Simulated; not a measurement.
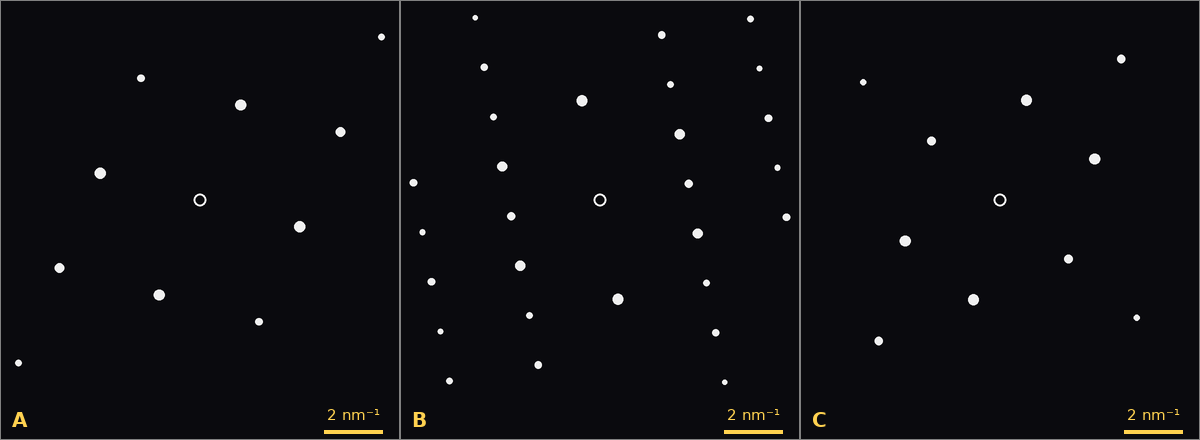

Kinematic zone-axis patterns, calculated for 120 keV electrons with B = 0.5 Å².

All three come from Y, space group P6_3/mmc (No. 194), a = 3.659 Å, c = 5.667 Å (hexagonal axes). Structure: the geometry relaxed with DFT, PBE, plane waves (420 eV) with PAW, scalar-relativistic.

```json
{"atom": "Y", "site": "2c", "symmetry": "-6m2", "x": "0.3333", "y": "0.6667", "z": "0.2500"}
```

**Assign the zone axes [100], [101], [211] to A, B and C.**

A is [211]: centred rectangular net of 0 1 -1 at d = 2.77 Å and -1 1 1 at d = 2.77 Å, at 81.8°. B is [100]: rectangular net of 0 0 1 (itself extinct) at d = 5.67 Å and 0 1 0 at d = 3.17 Å, at 90.0°. C is [101]: centred rectangular net of 0 1 0 at d = 3.17 Å and 1 0 -1 at d = 2.77 Å, at 64.1°.

Time and hardware: a run of the PBE relaxation behind this (2 atoms in its input) needed 7.8 s (wall time) on 4 threads (processor not recorded). The program was a development build.
